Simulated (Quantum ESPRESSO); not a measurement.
# A series of single points on Rh

System: Rh (P6₃/mmc, 2 atoms in the cell).
Method: Kohn-Sham DFT of a periodic cell, r2SCAN, SG15 PBE 1.2, no spin polarisation (Quantum ESPRESSO 7.5).

The 7 runs differ only in the geometry, by an even scaling of the cell at fixed fractional positions. The structure derives from a Materials Project entry.

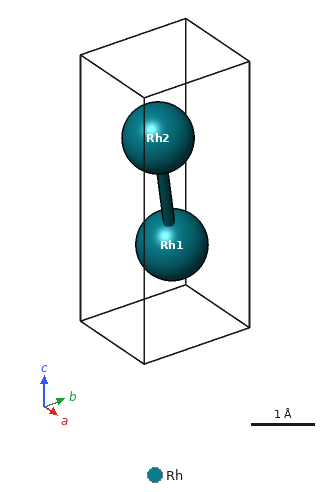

Figure 1. The structure of run 4 (ball-and-stick view of the cell of the calculation, seen slightly off an axis; atoms are numbered from 1 in the order of the input). An atom can appear more than once, as a periodic image.

## Input of run 4
```
&CONTROL
  calculation = 'scf'
  prefix = 'pwscf'
  outdir = './tmp'
  pseudo_dir = './pseudo'
  tstress = .true.
  disk_io = 'nowf'
/
&SYSTEM
  ibrav = 0
  nat = 2
  ntyp = 1
  ecutwfc = 70
  nbnd = 25
  input_dft = 'r2scan'
  occupations = 'smearing'
  smearing = 'fd'
  degauss = 0.00367493
  nosym = .true.
  nr1 = 36
  nr2 = 36
  nr3 = 48
/
&ELECTRONS
  conv_thr = 1d-08
  electron_maxstep = 120
  mixing_beta = 0.5
/
ATOMIC_SPECIES
Rh   102.9055 Rh_ONCV_PBE-1.2.upf
CELL_PARAMETERS angstrom
   2.7309790422    0.0000000000    0.0000000000
  -1.3654895211    2.3650972278    0.0000000000
   0.0000000000    0.0000000000    4.4284890000
ATOMIC_POSITIONS crystal
Rh     0.3333333333    0.6666666667    0.2500000000
Rh     0.6666666667    0.3333333333    0.7500000000
K_POINTS automatic
7 7 4 0 0 0
```

Command:
```bash
OMP_NUM_THREADS=1 mpirun -n 2 pw.x -nk 2 -in pw.in > pw.out
```

Run 6 differs from it as follows:
```diff
-   2.7309790422    0.0000000000    0.0000000000
-  -1.3654895211    2.3650972278    0.0000000000
-   0.0000000000    0.0000000000    4.4284890000
+   2.7669170982    0.0000000000    0.0000000000
+  -1.3834585491    2.3962204973    0.0000000000
+   0.0000000000    0.0000000000    4.4867652751
```

## Results, with one run withheld

| run | volume per atom (Å³) | free energy per atom, from the lowest run given (meV) | pressure (GPa) |
| --- | --- | --- | --- |
| 1 | 13.444 | 1.79 | 3.95 |
| 2 | 13.730 | 0.00 | −2.20 |
| 3 | 14.016 | 8.56 | −7.62 |
| 4 | 14.302 | 26.19 | −12.37 |
| 5 | 14.588 | 51.78 | −16.53 |
| 6 | 14.874 | ? | ? |
| 7 | 15.160 | 122.96 | −23.35 |

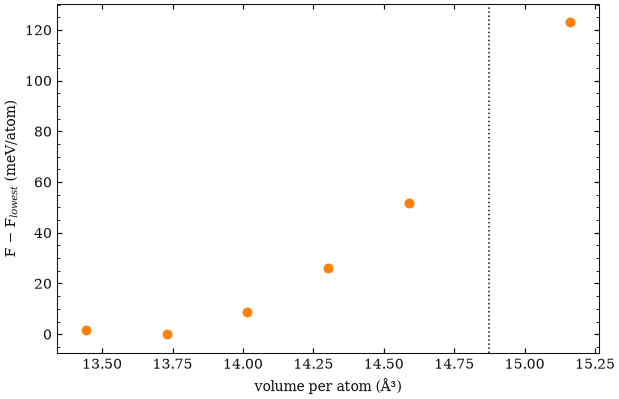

Figure 2. Free energy per atom of the runs given; the dotted line marks run 6.

What should run 6 give?

A cubic polynomial in V^(−2/3) (the Birch–Murnaghan form), fitted to the 6 runs given, misses them by under 0.01 meV per atom. With x = V^(−2/3) − 0.17063 Å⁻², it reads F = 18.142 − 8081.3 x + 8.5523e+05 x² + 3.2229e+06 x³ (meV per atom). At run 6 it gives 84.33 meV per atom, and the run itself gives 84.33. The slope of the fit gives a pressure −dF/dV of −20.01 GPa there, and the run prints −20.17 GPa. The two needn't agree exactly: the fit is approximate, and the printed stress is taken on a finite basis. The fit has its minimum at 13.632 Å³ per atom, where V d²F/dV² gives 289 GPa. Cell shape and fractional positions are held, so this is the stiffness under even scaling; the relaxed bulk modulus wasn't computed.

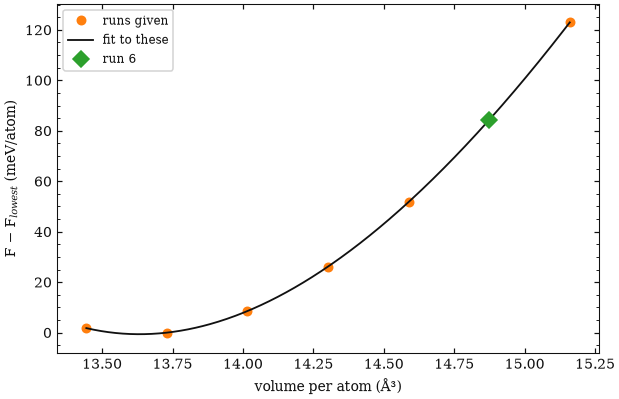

Figure 3. The fit and the withheld run.

## Some lines of the output (run 6)
```
[...]
     number of k points=    99  Fermi-Dirac smearing, width (Ry)=  0.0037
     total energy              =    -434.07963282 Ry
     total energy              =    -434.15979844 Ry
     total energy              =    -434.16226941 Ry
     total energy              =    -434.16224819 Ry
     total energy              =    -434.16245811 Ry
     total energy              =    -434.16249173 Ry
     total energy              =    -434.16249191 Ry
     total energy              =    -434.16249200 Ry
     the Fermi energy is    20.9616 ev
!    total energy              =    -434.16249201 Ry
     The total energy is F=E-TS. E is the sum of the following terms:
     Computing stress (Cartesian axis) and pressure
          total   stress  (Ry/bohr**3)                   (kbar)     P=     -201.73
```

Notes: Further notes kept with the run: potentials made for another functional. Points of doubt noted for this run: coarse mesh; potentials made for another functional.

Time and hardware: 7 timed runs behind this (r2SCAN single point; inputs of 2 atoms) needed 59 to 69 s of wall time each (median 66 s), on 2 MPI ranks of Intel Xeon 6975P-C (Granite Rapids). The hosts were shared with other jobs.
